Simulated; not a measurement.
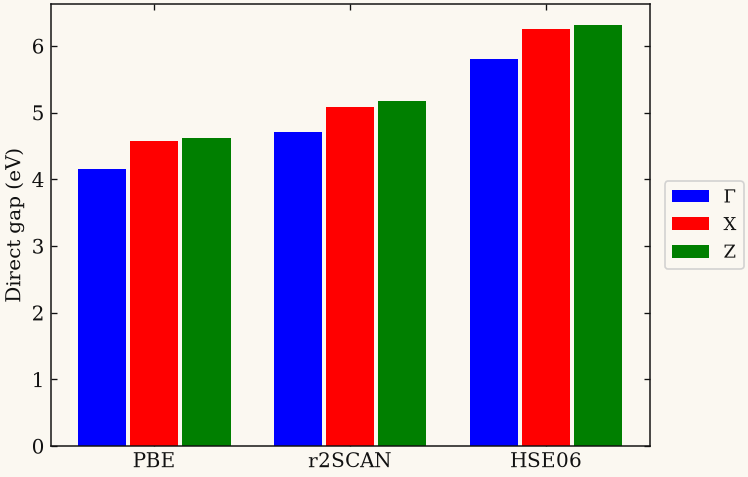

Direct gap at each named k point, by several methods on one cell of ZrO₂, space group P4_2/nmc (No. 137), 6 atoms in the cell, relaxed with r2SCAN; a = 3.601 Å, c = 5.227 Å (tetragonal axes). All runs are without spin-orbit coupling and carry no moments. The cell is at 4 GPa in PBE. The smallest gap is indirect or lies off these points.

```
method  program  Γ (eV)  X (eV)  Z (eV)
   PBE  unnamed    4.16    4.58    4.62
r2SCAN  unnamed    4.71    5.09    5.17
 HSE06  unnamed    5.80    6.25    6.31
```

**What does PBE0 give? It was run as: PBE0, built-in PAW set, 4×4×4 k mesh, 420 eV cutoff, fixed occupations.**

PBE0 keeps the long-range exact exchange that HSE06 screens off, so it lies above HSE06, here by 0.76 eV at Γ. PBE0 gives 6.56 eV at Γ, 7.02 eV at X and 7.08 eV at Z, which is +2.40 eV from PBE at Γ.

**Does PBE0 open these direct gaps by one amount over PBE?**

The shifts are +2.40 eV at Γ, +2.44 eV at X and +2.46 eV at Z, and at points that aren't plotted +2.53 eV (R), +2.53 eV (M) and +2.50 eV (A): over the named points that both runs hold, a spread of 0.13 eV on a mean of 2.48 eV, so one shift describes them well.

**How do the methods rank at Γ?**

From low to high: PBE 4.16, r2SCAN 4.71, HSE06 5.80, PBE0 6.56 eV.

Settings. PBE: built-in PAW set, 8×8×6 k mesh, 420 eV cutoff, Fermi-Dirac smearing of 0.02 eV. r2SCAN: built-in PAW set, 8×8×6 k mesh, 500 eV cutoff, fixed occupations. HSE06: built-in PAW set, 4×4×4 k mesh, 420 eV cutoff, fixed occupations.

The usual form of ZrO2 is monoclinic. r2SCAN, HSE06 and PBE0: the PAW data sets were made with another functional. LDA, GGA and most meta-GGA functionals understate gaps. HSE06 and PBE0: the k mesh is coarse, so the values aren't converged, least of all with exact exchange. Over all k points computed the smallest gap is 4.06 eV in PBE, 4.60 eV in r2SCAN, 5.71 eV in HSE06 and 6.47 eV in PBE0.

Wall times with 6 atoms in the input: PBE band structure, 2.9 s; r2SCAN single point, 5.7 s; PBE0 single point, 39 s; HSE06 single point, 40 s. They ran on 4 threads of Arm Neoverse V2. Launch command: `dft run input.yaml --threads 4 --pin off --max-ram 6451MiB --backend cpu --events-out ev --progress --plain --runs-dir out`. Each time covers all that its run computed. The hosts were shared with other jobs. The program was a development build.
